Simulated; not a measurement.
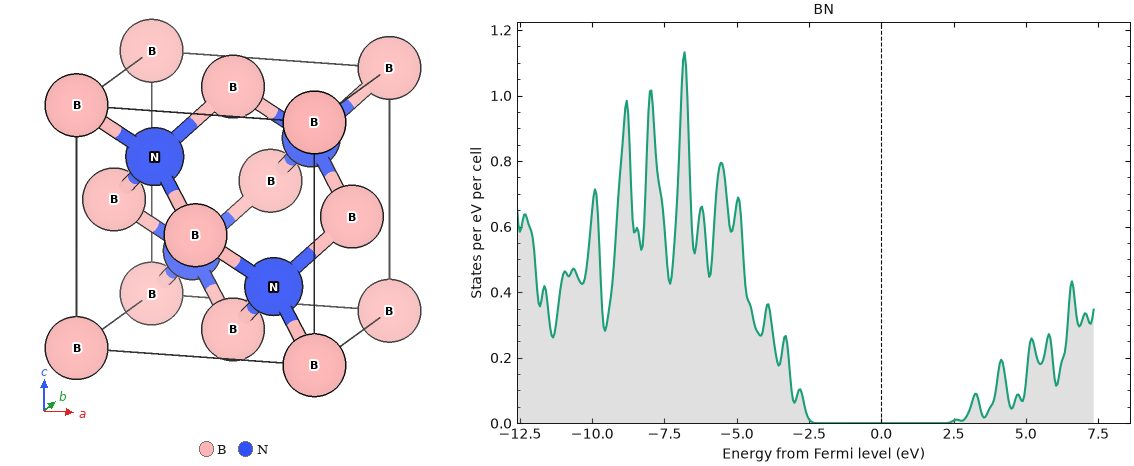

Density of states, beside the structure. Energies are counted from the Fermi level, put mid-gap where there is a gap. The curve is built from the levels of the k mesh with Gaussians 0.3 eV wide, which also blur the band edges.

The material is BN, space group F-43m (No. 216), 2 atoms in the cell, hydrostatic strain −5.6%; a = 2.41 Å, b = 2.41 Å, c = 2.41 Å, α = 60.00°, β = 60.00°, γ = 60.00°.

Method: DFT, r2SCAN, plane waves, PAW, no spin polarisation, 12×12×12 k mesh, 500 eV cutoff.

Q: Metal or insulator, going by the density of states?

A: There is a gap; over the k points computed it is 5.21 eV (indirect; the smallest direct gap is 10.45 eV).

The cell is at 93 GPa in this functional.

Time and hardware: the r2SCAN single point behind this (2 atoms in its input) took 0.84 s (wall time) on 4 threads of Arm Neoverse V1, with a peak memory of 0.28 GiB. The host was shared, so the time is rough. The program was a development build.
